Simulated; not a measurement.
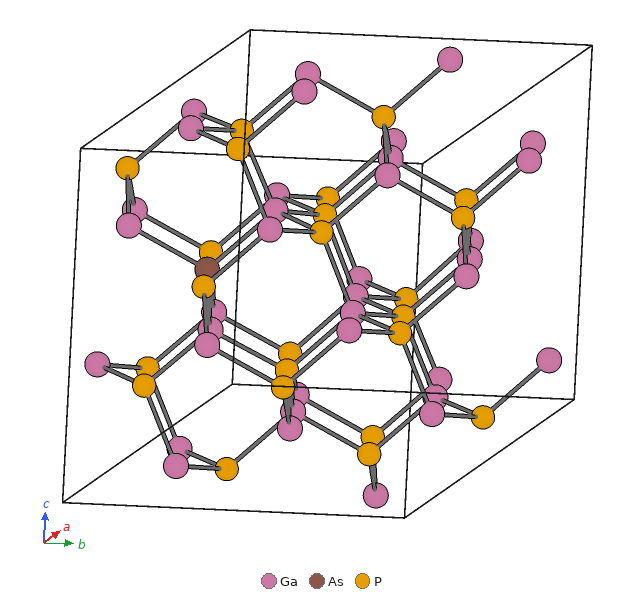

The crystal in a ball-and-stick representation, seen from a general direction. The outline marks the simulation cell.

Description:

- Chemical formula Ga₂₄AsP₂₃.
- It is rhombohedral (trigonal R), space group R3 (No. 146).
- The cell comprises 1 formula unit: 24 Ga, 1 As, 23 P.
- Each As atom has four Ga in a tetrahedral arrangement around it. Around each P lie four Ga in a tetrahedral arrangement.
- Neighbours within bonding distance: Ga 4.
- The bonds build a three-dimensional framework.

The structure was taken from a structure listed in the Materials Project, repeated into a supercell with a point defect put in. The atoms were relaxed in a fixed cell with the program, DFT PBE, scalar-relativistic, plane waves, PAW.

Timing: a run of the PBE relaxation behind this (48 atoms in its input) took 9.1 min on 4 threads of Arm Neoverse N1, with a peak memory of 4.6 GiB. The host was shared with other jobs. The program was a development build.
